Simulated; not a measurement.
# Single-point calculation of Ta

System: Ta (1 atom in the cell).
Method: DFT PBEsol, scalar-relativistic, plane waves, PAW, no spin polarisation.

The structure derives from an entry of the Crystallography Open Database. It belongs to a series of runs on one base structure; here: strain +0.0150 x Voigt [0, 0, 0, 0, 0, 1], atoms carried along.

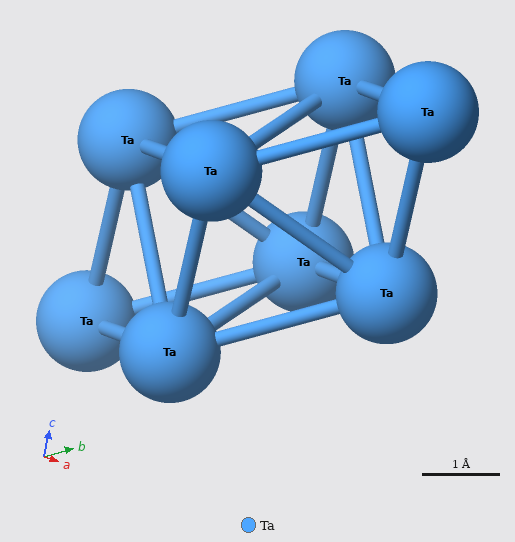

Figure 1. The structure (ball-and-stick view of the reduced cell, seen slightly off an axis). An atom can appear more than once, as a periodic image. Near neighbours in the periodic cell (some may lie outside the picture): Ta has 12 Ta at 2.96 to 3.01 Å.

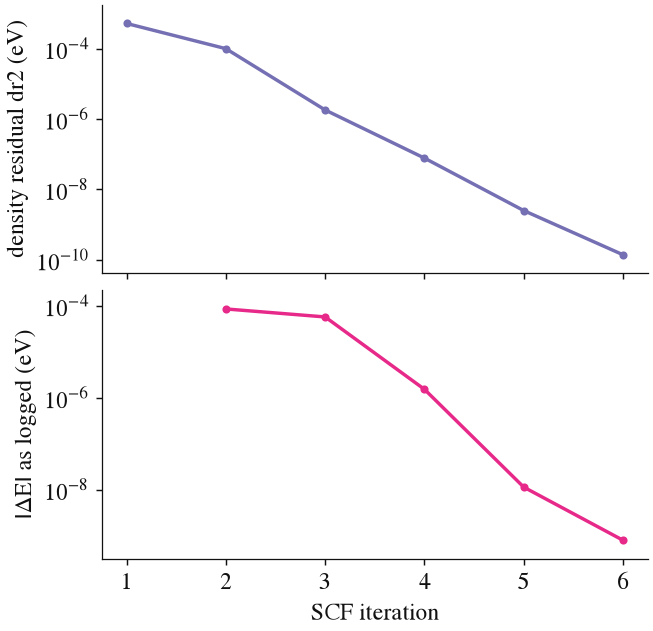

Figure 2. Convergence of the self-consistent field: density residual dr2 and size of the energy change against the SCF iteration. The residual falls at every step.

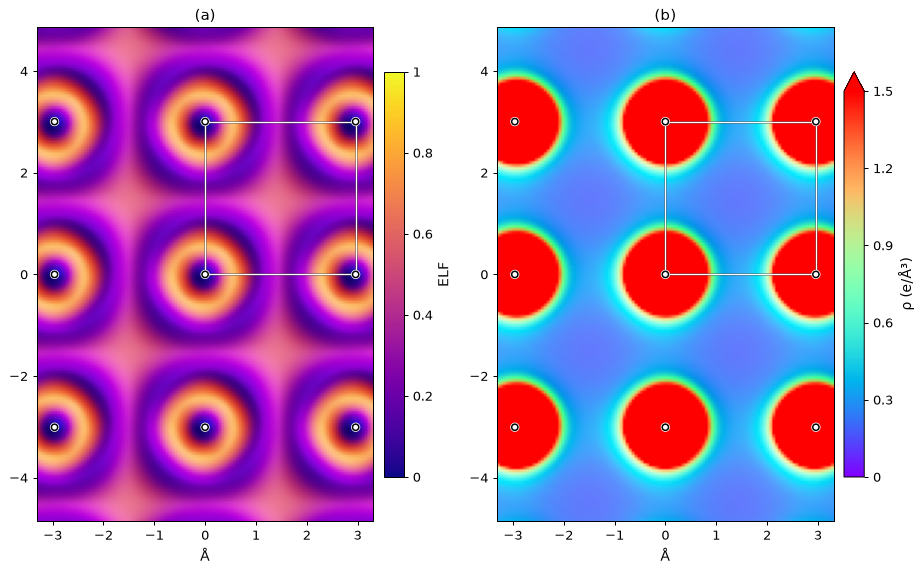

Figure 3. (a) ELF; (b) valence electron density on the (001) plane of the conventional cell. Circles mark the nuclei in the plane (Ta). Ta–Ta (2.96 Å): ρ at the midpoint is about 0.28 e/Å³; the ELF is about 0.30 at the midpoint; no shared electron pair. Ta–Ta (3.01 Å): ρ is about 0.26 e/Å³ halfway; the ELF is about 0.30 at the midpoint (no localised pair between them). Away from the nuclei the density in this plane falls to 0.17 e/Å³ at its lowest. 5. The strong features right at Ta lie inside the PAW spheres (semicore, d or f shells) and say nothing about bonding. In a PAW calculation such maps are meaningful between the atoms, not at the nuclei.

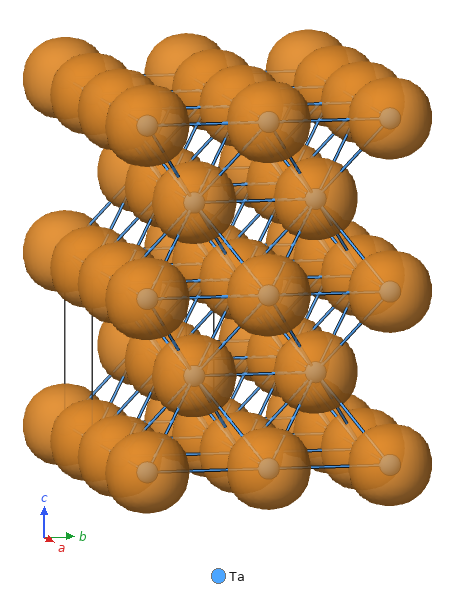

Figure 4. Isosurface of the valence charge density (pseudo) at 0.6 e/Å³ (orange), seen slightly off an axis. Sticks mark near contacts. The outline is the cell set on symmetry axes. At this value the density breaks into separate islands; it holds about 70 % of the electrons treated as valence (semicore included). It is pinched off along the Ta–Ta (2.96 Å) and Ta–Ta (3.01 Å) contacts. On the grid the lowest density along these lines, outside the cores, is 0.28 e/Å³ (Ta–Ta, 2.96 Å) and 0.26 e/Å³ (Ta–Ta, 3.01 Å).

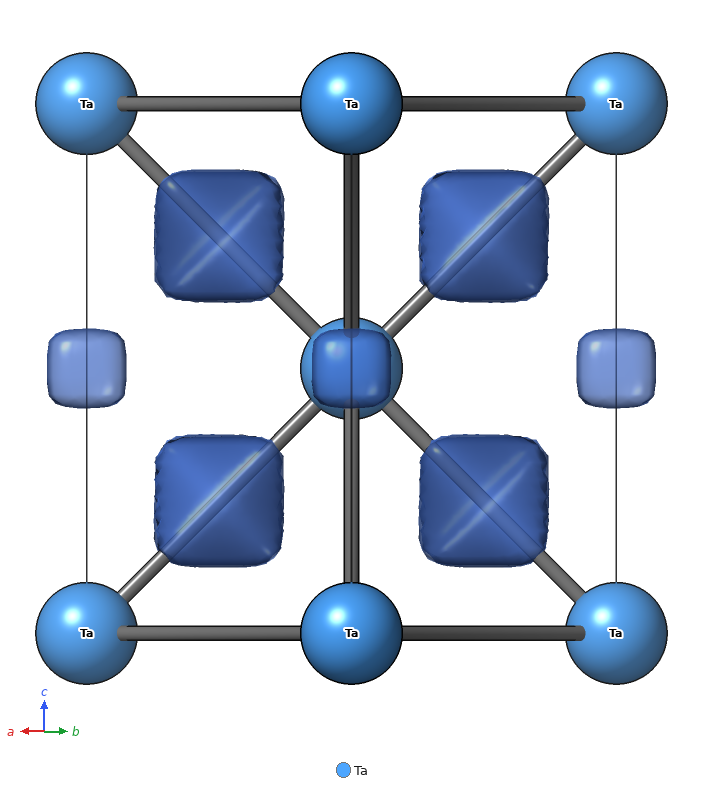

Figure 5. Isosurface of the electron localisation function at 0.5 (blue), seen along [110]. Only the valence region is drawn (cores and ρ < 0.01 e/Å³ removed). Sticks mark near contacts. The outline is the cell set on symmetry axes. Values along some short contacts: Ta–Ta (2.96 Å): the ELF is about 0.30 at the midpoint; no shared electron pair. Ta–Ta (3.01 Å): the ELF is about 0.30 at the midpoint (no shared electron pair).

The input and output of the run follow.

Input file:
```yaml
crystal:
  lattice:
    - [0.015825, 2.11, 2.11]
    - [2.11, 0.015825, 2.11]
    - [2.125825, 2.125825, 0.0]
  atoms:
    - { symbol: Ta, position: [0.0, 0.0, 0.0] }
basis:
  ecutwfc: 420
kpoints:
  mp_grid: { grid: [20, 20, 20] }
hamiltonian:
  xc: pbesol
scf:
  occupations: { method: gaussian, width: 0.15 }
output:
  forces: true
  stress: true
  eigenvalues: true
  write_density: true
  write_potential: true
  elf: true
  volumetric_format: npy
```

Launch command:
```bash
dft run input.yaml --threads 1 --pin off --max-ram 2560MiB --backend cpu --events-out ev --progress --plain --runs-dir out
```

Output:
```
Engine: dft, x86_64-unknown-linux-gnu
Pseudopotentials: kind: paw
Pseudopotential: Ta, paw, valence charge 13, recommended cutoff 420 eV (normal), Ta.paw
Functional definition: PBEsol
  exchange = pbesol_x
  correlation = pbesol_c
Crystal: 1 atoms, lattice volume = 18.787 Å³
Basis set: ecut = 420 eV, 339 PW (Γ), exchange–correlation on 40×40×48 points (8 copies of the dense FFT grid, shifted against one another)
Bands: 11, of which v1, the nominal top of the filled ones, is band 7 counted from 1 (6 counted from 0)
Symmetry: 8 space group operations
Space group: Immm (ITA 71), of the structure as read, at distance tolerance 2.7e-5 Å
k-points: 1166 of 8000
Non-local potential: Ta, projectors of the file, l = 0: 3, l = 1: 2, l = 2: 2, l = 3: 1
PAW form: soft (Blöchl's): semilocal exchange-correlation on the pseudo side does not see the compensation charge
PAW frozen core: Ta, regenerated for the run's functional, and the local potential with it (the file was generated under x = pbe(κ = 0.804, μ = 0.2195149727645171), c = pbe(β = 0.06672455060314922))
PAW one-centre angular grid: Ta, 590 points (default); XC on 64 Gauss nodes
Initial density: superposition of atomic densities (neutral atoms: chi_scale 0, normalization atom), corrected by the library's trained network
Initial wavefunctions: pseudopotential atomic-orbital guess
Functional: x = pbesol(κ = 0.804, μ = 0.12345679012345678), c = pbesol(β = 0.046)
SCF iter   1: F=—  HF=-9806.228935 eV  |F-HF|=—  |Δ(HF+E_count)|=         —  Δρ=2.64e-3  dr2=5.18e-4  ethr=1.77e-3  ⟨swp⟩=5.1  Hψ=71013  notcnv=0
preconditioner: auto → none  [metal: Δε(μ)=0.000 eV  Ē_g=7.826 eV  σ=0.150 eV  W_gap=0.00  n_scr=0 (ndim 8)  ℏωp=19.2 eV  f_vac=0.000  D(μ)=1.19/eV (n_scr^D=14)]
SCF iter   2: F=—  HF=-9806.228850 eV  |F-HF|=—  |Δ(HF+E_count)|=   8.54e-5  Δρ=1.35e-3  dr2=9.97e-5  ethr=3.99e-6  ⟨swp⟩=2.2  Hψ=28235  notcnv=0
SCF iter   3: F=—  HF=-9806.228907 eV  |F-HF|=—  |Δ(HF+E_count)|=   5.72e-5  Δρ=1.89e-4  dr2=1.81e-6  ethr=7.67e-7  ⟨swp⟩=1.1  Hψ=13028  notcnv=0
iter 4 did not close the SCF: its close was put off for the readings that it lacked (scf_convergence_deferred on its scf_iter line)
SCF iter   4: F=-9806.228909 eV  HF=-9806.228909 eV  |F-HF|=6.60e-9  |Δ(HF+E_count)|=   1.52e-6  Δρ=3.93e-5  dr2=7.78e-8  ethr=1.40e-8  ⟨swp⟩=2.5  Hψ=18981  notcnv=0
iter 5 did not close the SCF: its close was put off for the readings that it lacked (scf_convergence_deferred on its scf_iter line)
SCF iter   5: F=-9806.228909 eV  HF=-9806.228909 eV  |F-HF|=1.29e-9  |Δ(HF+E_count)|=   1.13e-8  Δρ=4.20e-6  dr2=2.52e-9  ethr=5.99e-10  ⟨swp⟩=2.0  Hψ=19878  notcnv=0
SCF iter   6: F=-9806.228909 eV  HF=-9806.228909 eV  |F-HF|=7.64e-11  |Δ(HF+E_count)|=  7.88e-10  Δρ=1.34e-6  dr2=1.40e-10  ethr=1.94e-11  ⟨swp⟩=5.4  Hψ=61199  notcnv=0
SCF 1 converged in 6 iterations: F = -9806.228909 eV  dr2 = 1.40e-10
  greatest PAW one-centre occupation: 1.000 electrons in one spin orbital (limit 2), on the Ta atom at site 0 (counted from 0), in its partial waves of l = 0
SCF converged after 6 iterations
Free energy (F): -9806.228909 eV
Harris-Foulkes:  -9806.228909 eV  (|F-HF|=7.64e-11)
Internal energy: -9806.215455 eV  (E = F + TS)
E sigma→0 (E₀):  -9806.222182 eV
Entropy (-TS):   -0.013454 eV (-13.454 meV/atom)
Fermi energy:    17.959248 eV
--- Per-component energies (eV) ---
  E_band       = -116.979174
  E_kinetic    = 364.627643
  E_local      = -573.963118  (includes V_loc(G=0)·N_el)
  E_nonlocal   = 16.834631
  E_hartree    = 196.593070
  E_xc         = -216.379153
  E_vxc        = -203.010923  (∫ρ·V_xc dr)
  E_paw        = -8272.176071  (= ΣΔE_a)
  E_vpaw       = -114.653613  (= ΣTr[D̂ρ^β])
  E_aug_tail   = 0.000150  (compensation charges beyond the density's cutoff)
  E_ewald      = -1321.966253
  E_core_change = 0.213646  (= ΣΔE_core)
  E_smearing   = -0.013454  (= −TS)
  E_closure    = 0.000000  (closes the sum)
  Σ components = -9806.228909   (vs F -9806.228909, Δ=0.00e0)
--- Forces (eV/Å), atoms counted from 1 ---
  atom   1  Ta     0.00000000    -0.00000000     0.00000000
  max |Σ_I F_I| component: 4.93e-32 eV/Å
--- Stress (GPa, compression-positive) ---
       -5.878688      -0.749110       0.000000
       -0.749110      -5.878688       0.000000
        0.000000       0.000000      -5.993720
  P = ⅓ Tr σ = -5.9170 GPa (-59.170 kbar)
--- Band table (eV; the first three rows and the last of 1166) ---
  k-point 0: bands = ["-49.5763", "-15.5922", "-15.5753", "-15.5567", "9.8453", "18.2724", "18.3946", "18.5312", "21.3916", "21.3919", "30.1461"]
  k-point 1: bands = ["-49.5742", "-15.6147", "-15.5822", "-15.5601", "9.9446", "18.2133", "18.4139", "18.5790", "21.3458", "21.3475", "30.3519"]
  k-point 2: bands = ["-49.5682", "-15.6891", "-15.5927", "-15.5699", "10.2347", "17.9995", "18.5208", "18.7068", "21.2357", "21.2427", "30.9196"]
  k-point 1165: bands = ["-49.4587", "-16.5322", "-15.9685", "-15.9159", "13.5663", "14.6233", "20.8688", "23.7203", "24.4390", "24.4407", "28.6828"]
```

Summary:

- outcome: converged
- space group (tolerance 0.01 Å): Immm (71)
- electrons treated: 13
- free energy: −9806.2289 eV
- Fermi energy: 17.959 eV
- gap on the k-point mesh: none (metallic)
- pressure: −5.92 GPa
- largest force (length of the vector): under 0.001 eV/Å
- hardware: 1 thread of Intel Xeon @ 2.70GHz, 189 GiB of memory available, shared host
- wall time: 19 s
- peak memory: 0.52 GiB

Notes:

Spin–orbit coupling is left out, which matters for Ta. The cell is under a tension of 5.9 GPa at this level, so it is not at its volume of zero pressure.
